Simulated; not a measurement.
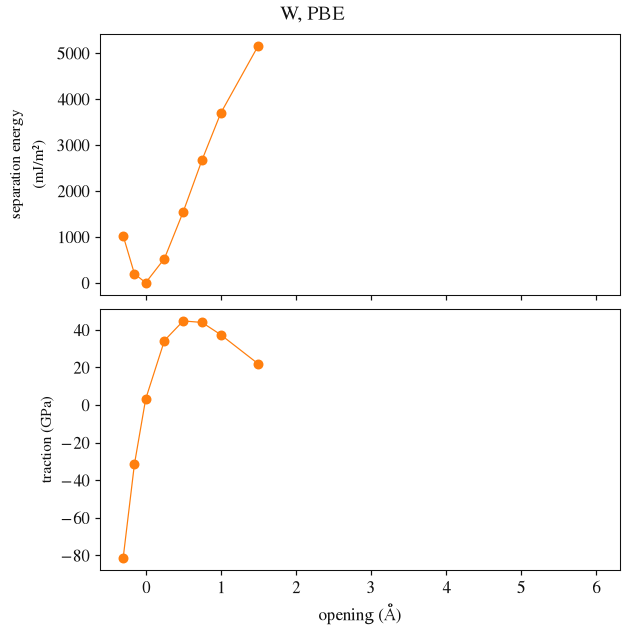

The figure shows the separation energy and traction against opening for W, space group Im-3m (No. 229).

Starting cell:
```
CELL_PARAMETERS angstrom
-1.59730 1.59730 -1.59730
-1.59730 -1.59730 1.59730
0.00000 6.38920 6.38920
ATOMIC_POSITIONS crystal
W 0.00000 0.00000 0.87500
W 0.50000 0.50000 0.12500
W 0.00000 0.00000 0.37500
W 0.50000 0.50000 0.62500
```

Computed with an electronic-structure code: rigid opening of a crystal across a plane by lengthening cell vector c along the normal, one cut a cell, unrelaxed, by plane-wave density functional theory with PAW datasets, free energies less that of the undisturbed cell; scalar-relativistic. Level: PBE, no spin polarisation.

- wave cutoff: 420 eV
- k mesh: 18×18×5
- occupations: Gaussian
- smearing width: 0.15 eV
- k shift: (0, 0, 0) (mesh steps)
- start: as given
- height of the cut: 0 (fraction of cell vector c)

The points at opening 2.00 Å, 3.00 Å, 4.50 Å and 6.00 Å are left out of the plot. What values does the calculation give there?

| opening (Å) | separation energy (mJ/m²) | traction (GPa) |
| --- | --- | --- |
| 2.00 | 5963.7 | 11 |
| 3.00 | 6549.1 | 2 |
| 4.50 | 6659.9 | 0 |
| 6.00 | 6666.5 | 0 |

Caveats: reference crystal is not relaxed.

Run times: 12 of the runs behind this (PBE single point; inputs of 4 atoms) took 5.7 to 17 s of wall time each (median 7.6 s), on 2 threads of Arm Neoverse V1 or Intel Xeon 6975P-C (Granite Rapids). Launch command: `dft run input.yaml --threads 2 --pin off --max-ram 5120MiB --backend cpu --events-out ev --progress --plain --runs-dir out`. The hosts were shared, and the program was a development build.
